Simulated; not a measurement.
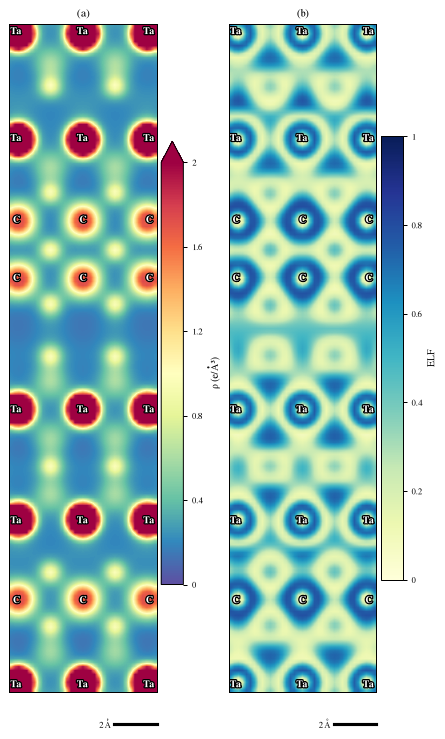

Figure. Ta$_{4}$C$_{3}$. (a) valence pseudo-density; (b) ELF on the (100) plane of the conventional cell.

Space group R3m; a structure from a database of computed crystals, not necessarily the ambient phase.

Theory: DFT r2SCAN, scalar-relativistic, plane waves, PAW.

The density is the valence pseudo-density of a PAW calculation; it isn't the true density close to the nuclei.

> Describe what can be read from this map.

- The section cuts through Ta and C sites.
- Atoms just off the plane (Ta, 0.9 Å away and C, 0.9 Å away) can leave unmarked features too.
- Ta–Ta (3.12 Å): the density is about 0.24 e/Å³ at the midpoint; the ELF is about 0.25 at the midpoint: no shared electron pair shows on this line.
- Between the atoms the lowest density in this plane is 0.14 e/Å³.
- The ELF has a maximum of about 0.75 in the space between the atoms, 1.8 Å from four Ta atoms, on no atom or two-centre bond.
- The features right at Ta lie inside the PAW spheres, where the map follows smoothed inner orbitals and isn't to be read closely.

> Does the calculation make it a metal, or give it a gap?

It has no gap at the Fermi level at this level of theory.

The r2SCAN single point behind this (7 atoms in its input) took 3.7 min of wall time on 2 threads of AMD EPYC (Zen 3), with a peak memory of 0.93 GiB. The command was `dft run input.yaml --threads 2 --pin off --max-ram 5120MiB --backend cpu --events-out ev --progress --plain --runs-dir out`. The host was shared, and the program was a development build.
